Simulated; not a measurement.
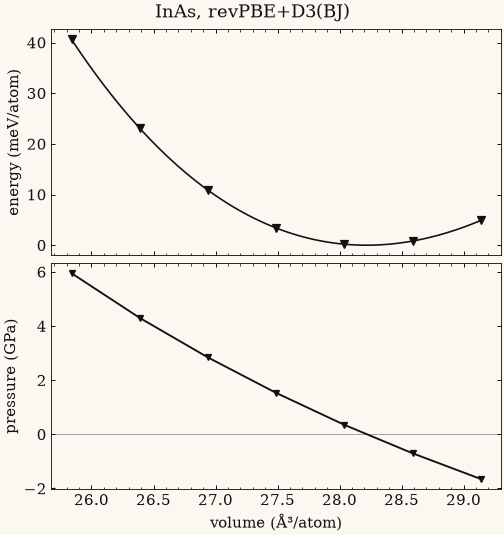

Figure. Energy and pressure against volume for InAs, space group F-43m (No. 216).

A third-order Birch–Murnaghan fit gives V0 = 28.22 Å³/atom, B0 = 55.2 GPa and B′ = 4.5. The energy is 40.62 meV/atom at volume 25.84 Å³/atom and 4.89 meV/atom at 29.14 Å³/atom; the lowest computed point is at volume 28.04 Å³/atom (0.19 meV/atom), and no other minimum shows. The pressure falls from 5.95 GPa at volume 25.84 Å³/atom to −1.65 GPa at 29.14 Å³/atom, and changes sign near 28.22 Å³/atom.

Method: plane-wave DFT, non-collinear spins; energies at scaled volumes of the given cell, shape and fractions fixed, counted from the fit's minimum, third-order Birch-Murnaghan fit. Level: revPBE with D3(BJ), noncollinear.

k mesh 8×8×8; occupations Fermi–Dirac; smearing width 0.05 eV; potentials built-in PAW; wave cutoff 420 eV; density cutoff 1680 eV.

Cell as given: a = 4.268 Å, b = 4.268 Å, c = 4.268 Å, α = 60.00°, β = 60.00°, γ = 60.00°; 2 atoms.

Keep in mind: the functional was run on potentials made for another functional.

Cost: the revPBE+D3(BJ) equation of state behind this (2 atoms in its input) took 63 s of wall time on one thread of AMD EPYC 9B14 (Zen 4). The host was shared with other jobs. The program was a development build.
